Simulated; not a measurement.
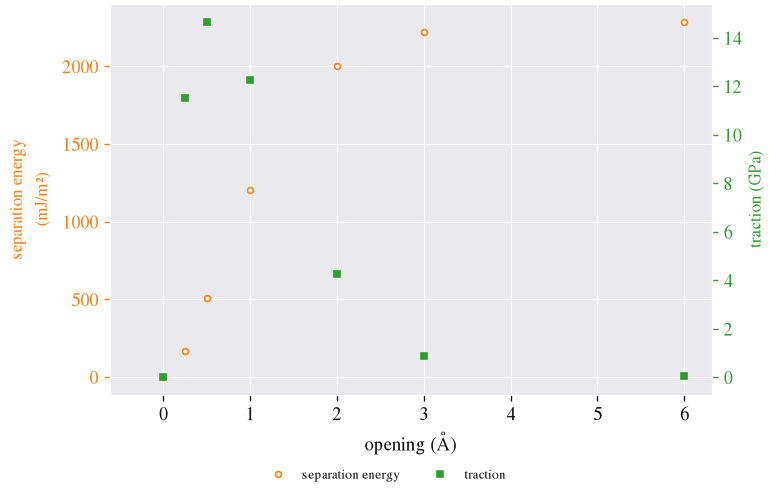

The plot gives the computed separation energy and traction against opening for InGaAs₂, space group R3m (No. 160).

Starting cell:
```yaml
crystal:
  lattice:
    - [-2.07647, -3.59655, 0.00000]
    - [2.07647, -3.59655, 0.00000]
    - [0.00000, 0.00000, 20.42399]
  atoms:
    - { symbol: In, position: [0.00000, 0.00000, 0.55920] }
    - { symbol: In, position: [0.33333, 0.33333, 0.89253] }
    - { symbol: In, position: [0.66667, 0.66667, 0.22587] }
    - { symbol: Ga, position: [0.00000, 0.00000, 0.05984] }
    - { symbol: Ga, position: [0.33333, 0.33333, 0.39317] }
    - { symbol: Ga, position: [0.66667, 0.66667, 0.72651] }
    - { symbol: As, position: [0.00000, 0.00000, 0.94012] }
    - { symbol: As, position: [0.33333, 0.33333, 0.27345] }
    - { symbol: As, position: [0.66667, 0.66667, 0.60678] }
    - { symbol: As, position: [0.00000, 0.00000, 0.43024] }
    - { symbol: As, position: [0.33333, 0.33333, 0.76358] }
    - { symbol: As, position: [0.66667, 0.66667, 0.09691] }
```

How it was computed, with an electronic-structure code: rigid opening of a crystal across a plane by lengthening cell vector c along the normal, one cut a cell, unrelaxed, by plane-wave density functional theory with PAW datasets, free energies less that of the undisturbed cell; scalar-relativistic. Level: PBEsol, no spin polarisation.

wave cutoff 420 eV; k mesh 13×13×3; occupations Gaussian; smearing width 0.15 eV; k shift (0, 0, 0) (mesh steps); start relaxed; height of the cut 0 (fraction of cell vector c).

The point at opening −0.30 Å is left out of the plot. What does the calculation give there?

```
opening (Å)  separation energy (mJ/m²)  traction (GPa)
      -0.30                      511.2          -41.79
```

Time and hardware: 8 of the runs behind this (PBEsol single point; inputs of 12 atoms) took 32 to 67 s of wall time each (median 39 s), on 2 threads of AMD EPYC 9R45 (Zen 5). Launch command: `dft run input.yaml --threads 2 --pin off --max-ram 5120MiB --backend cpu --events-out ev --progress --plain --runs-dir out`. The hosts were shared with other jobs. The program was a development build.
